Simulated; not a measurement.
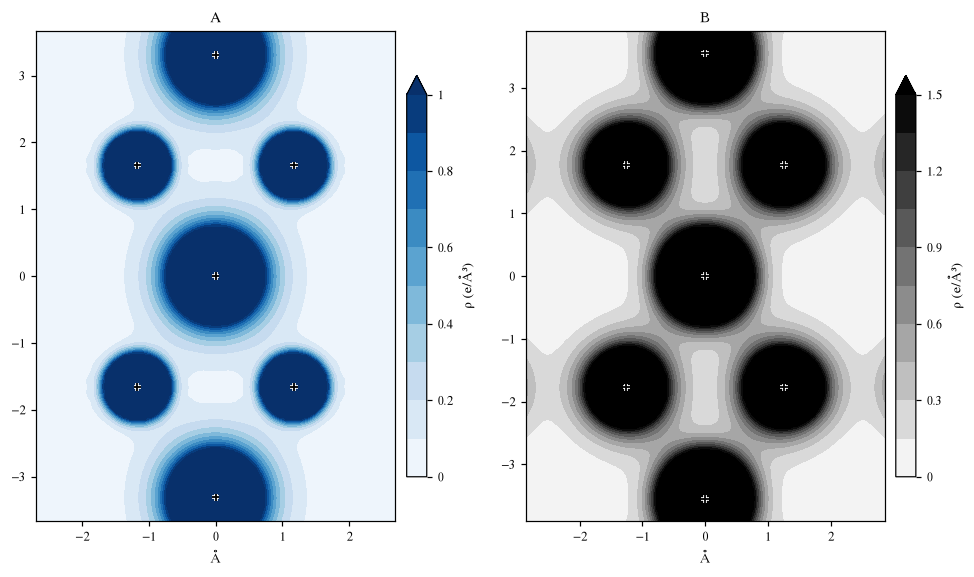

The valence electron density of 2 systems, each on a plane through atoms (crosses mark nuclei in the plane).

Computed with Kohn-Sham DFT of a periodic cell, PBEsol, built-in PAW.

System 1: ZrO$_{2}$, the (011) plane of the conventional cell. Space group Fm-3m; a cell that goes back to a database of computed crystals (as listed there, or changed since), not necessarily the ambient phase; computed pressure about 7 GPa in this cell.

```cif
data_structure
_symmetry_space_group_name_H-M 'P 1'
_symmetry_Int_Tables_number 1
_cell_length_a 5.0214
_cell_length_b 5.0214
_cell_length_c 5.0214
_cell_angle_alpha 90.000
_cell_angle_beta 90.000
_cell_angle_gamma 90.000
_cell_volume 126.61
loop_
_atom_site_label
_atom_site_type_symbol
_atom_site_fract_x
_atom_site_fract_y
_atom_site_fract_z
_atom_site_occupancy
Zr1 Zr 0.00000 0.00000 0.00000 1
Zr2 Zr 0.50000 0.50000 0.00000 1
Zr3 Zr 0.50000 0.00000 0.50000 1
Zr4 Zr 0.00000 0.50000 0.50000 1
O1 O 0.75000 0.25000 0.25000 1
O2 O 0.25000 0.75000 0.25000 1
O3 O 0.25000 0.25000 0.75000 1
O4 O 0.75000 0.75000 0.75000 1
O5 O 0.25000 0.25000 0.25000 1
O6 O 0.75000 0.75000 0.25000 1
O7 O 0.75000 0.25000 0.75000 1
O8 O 0.25000 0.75000 0.75000 1
```

System 2: Li$_{2}$O, the (101) plane of the conventional cell. Space group Fm-3m; a cell that goes back to a database of computed crystals (as listed there, or changed since), not necessarily the ambient phase; computed pressure about −5 GPa in this cell.

```xyz
12
Lattice="4.6845 0.0000 0.0000 0.0000 4.6845 0.0000 0.0000 0.0000 4.6845" Properties=species:S:1:pos:R:3 pbc="T T T"
O     0.0000    0.0000    0.0000
O     2.3423    2.3423    0.0000
O     2.3423    0.0000    2.3423
O     0.0000    2.3423    2.3423
Li    1.1711    1.1711    1.1711
Li    3.5134    3.5134    1.1711
Li    3.5134    1.1711    3.5134
Li    1.1711    3.5134    3.5134
Li    3.5134    1.1711    1.1711
Li    1.1711    3.5134    1.1711
Li    1.1711    1.1711    3.5134
Li    3.5134    3.5134    3.5134
```

Question: Which map belongs to which system?

Answer: Panel A is system 2, Li$_{2}$O: the plane holds O and Li. Li–O (2.03 Å): ρ is about 0.34 e/Å³ halfway. Panel B is system 1, ZrO$_{2}$: the plane holds Zr and O. Zr–O (2.17 Å): ρ at the midpoint is about 0.57 e/Å³.

Timing: of two timed runs behind this (PBEsol single point; inputs of 3 atoms), the shorter took 1.2 s of wall time and the longer 1.5 s, on one thread of Intel Xeon at 2.3 GHz. Launch command: `dft run input.yaml --threads 1 --pin off --max-ram 3584MiB --backend cpu --events-out ev --progress --plain --runs-dir out`. The hosts were shared, so the times are rough. The program was a development build.
